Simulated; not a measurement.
Start from this file.

```yaml
crystal:
  lattice:
    - [4.24581, 0.00000, 0.00000]
    - [0.00000, 4.24581, 0.00000]
    - [0.00000, 0.00000, 4.24581]
  atoms:
    - { symbol: Cu, position: [0.25000, 0.25000, 0.25000] }
    - { symbol: Cu, position: [0.25000, 0.75000, 0.75000] }
    - { symbol: Cu, position: [0.75000, 0.75000, 0.25000] }
    - { symbol: Cu, position: [0.75000, 0.25000, 0.75000] }
    - { symbol: O, position: [0.00000, 0.00000, 0.00000] }
    - { symbol: O, position: [0.50000, 0.50000, 0.50000] }
```

What does this file describe?

Answer. The stoichiometry is Cu₂O. Space group Pn-3m (No. 224), lattice primitive cubic. Among the common structure types it is cuprite (Cu₂O) type. With Z = 2, the cell contains 4 Cu, 2 O. The neighbours of Cu are two O in a linear arrangement at 1.84 Å. O bonds to four Cu in a tetrahedral arrangement at 1.84 Å. The bonds build a three-dimensional framework.

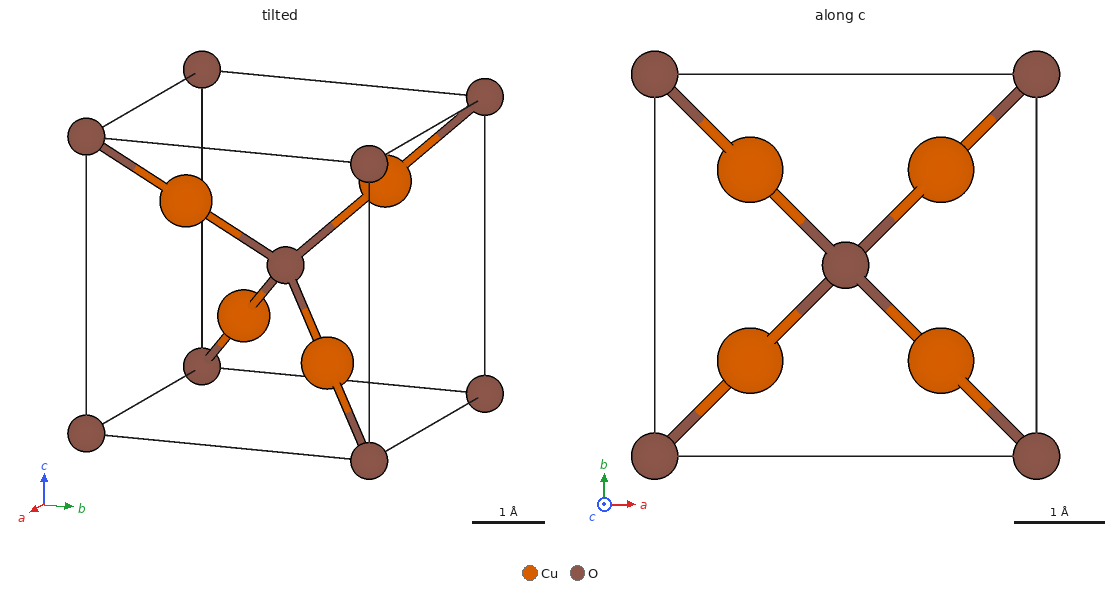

A ball-and-stick rendering, viewed slightly off an axis and along the c axis. The conventional unit cell is drawn as a box. Colours: copper orange, oxygen brown.

Origin of the cell: a structure as deposited in the Crystallography Open Database. Earlier steps of the study, as a rule a relaxation of our own, may have changed the cell and positions, so they can lie some per cent off the listed ones. The program was used for an electronic-structure calculation on it.

Time and hardware: the run behind this (6 atoms in its input, 2 SCF iterations) needed 15 s on 2 threads of Arm Neoverse N1, with a peak memory of 0.48 GiB. Command: `dft run input.yaml --threads 2 --pin off --max-ram 5120MiB --backend cpu --events-out ev --progress --plain --runs-dir out`. The host was shared, and the program was a development build.
